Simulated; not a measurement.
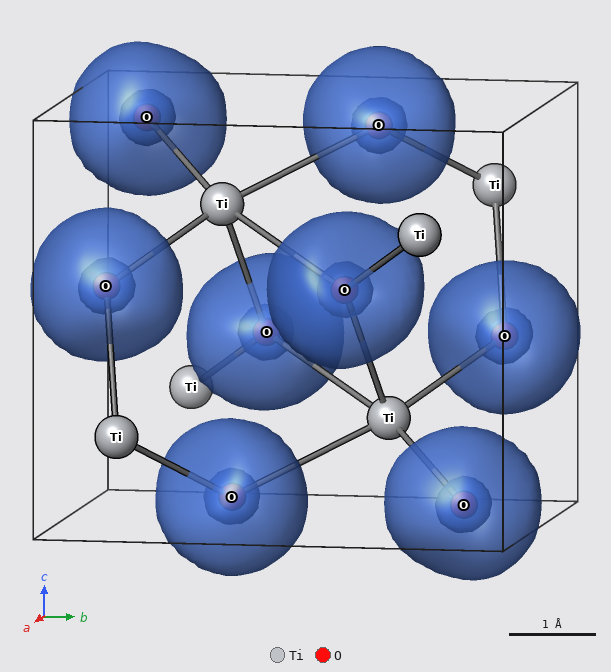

TiO₂. Isosurface of the electron localisation function at 0.65 (blue), seen slightly off an axis. Only the valence region is drawn (cores and ρ < 0.01 e/Å³ removed). Sticks mark near contacts.

Space group Pbcn; computed pressure about −7 GPa in this cell; computed without spin polarisation.

These are results of DFT PBEsol, scalar-relativistic, plane waves, PAW, not measurements.

In a PAW calculation such maps are meaningful between the atoms, not at the nuclei.

**Describe the localisation domains.**

At this value the surface marks out eight regions wrapped around O (the valence shell of each), counted in one cell of 12 atoms. Any copies at cell faces, edges or corners count once. Profiles from the grid: Ti–O (1.88 Å): the ELF peaks at about 0.80 in the valence shell of O, 0.6 Å from its nucleus, and is about 0.25 at the midpoint; no localised pair shows between them. Ti–O (1.96 Å): the ELF peaks at about 0.85 in the valence shell of O, 0.6 Å from its nucleus, and is about 0.20 at the midpoint; no shared electron pair shows on this line.

**Does the calculation give a band gap?**

It is gapped, with a Kohn–Sham gap of 2.6 eV at the computed k-points (the band edges may lie off the mesh, which would make the gap smaller).

Time and hardware: the PBEsol single point behind this (12 atoms in its input) took 1.7 min of wall time on 2 threads of Intel Xeon at 2.5 GHz (Skylake/Cascade Lake), with a peak memory of 0.95 GiB. The command was `dft run input.yaml --threads 2 --pin off --max-ram 5120MiB --backend cpu --events-out ev --progress --plain --runs-dir out`. The host was shared, and the program was a development build.
